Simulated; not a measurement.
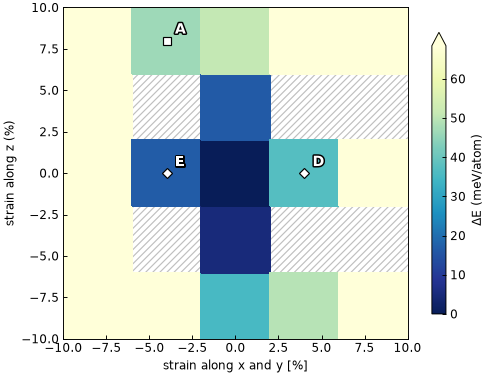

CaF₂ (Fm-3m, No. 225; 3 atoms in the cell). The cell is strained homogeneously, by one strain along x and y and another along z, with fractional coordinates fixed (x, y and z along the cube axes). The first coordinate is: strain along x and y; the second: strain along z. The scan uses a 5 × 5 grid. At 6 points there is no value. Points are written as (first, second). All energies are given in meV/atom relative to the lowest grid point. The reference cell is the one listed in the database, not relaxed at this level. Computed with DFT PBEsol, scalar-relativistic, plane waves, PAW. Settings: cutoff 420 eV, k-mesh 8×8×8, gaussian smearing 0.05 eV, no spin polarisation.

The picture shows one coloured cell a grid point, one colour for all values above the top of the scale, hatched blanks where no value was computed, lettered points.

**Rank the lettered points by energy, lowest first.**

E (17 meV/atom), D (37 meV/atom), A (46 meV/atom).
